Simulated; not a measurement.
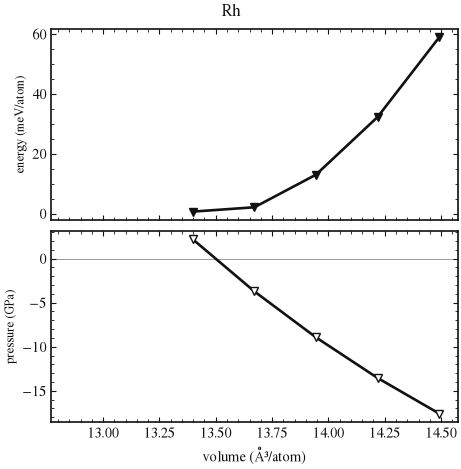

The figure shows the energy and pressure against volume for Rh, space group Fm-3m (No. 225).

The given structure:
```xyz
1
Lattice="0.0000 1.8979 1.8979 1.8979 0.0000 1.8979 1.8979 1.8979 0.0000" Properties=species:S:1:pos:R:3 pbc="T T T"
Rh    0.0000    0.0000    0.0000
```

How it was computed, with an electronic-structure code: plane-wave DFT, no spin polarisation; energies at scaled volumes of the given cell, shape and fractions fixed, counted from the fit's minimum, third-order Birch-Murnaghan fit. Level: PBEsol.

```tsv
setting	value
k mesh	12×12×12
occupations	Fermi–Dirac
smearing width	0.05 eV
potentials	built-in PAW
wave cutoff	420 eV
density cutoff	1680 eV
```

The points at volume 12.85 Å³/atom and 13.12 Å³/atom are left out of the plot. What values does the calculation give there?

```json
{"volume (Å³/atom)": "12.85", "energy (meV/atom)": "31.38", "pressure (GPa)": "16.42"}
{"volume (Å³/atom)": "13.12", "energy (meV/atom)": "9.95", "pressure (GPa)": "8.86"}
```

Time and hardware: a run of the PBEsol equation of state behind this took 12 s of wall time on one thread of Intel Xeon at 2.3 GHz. The host was shared, and the program was a development build.
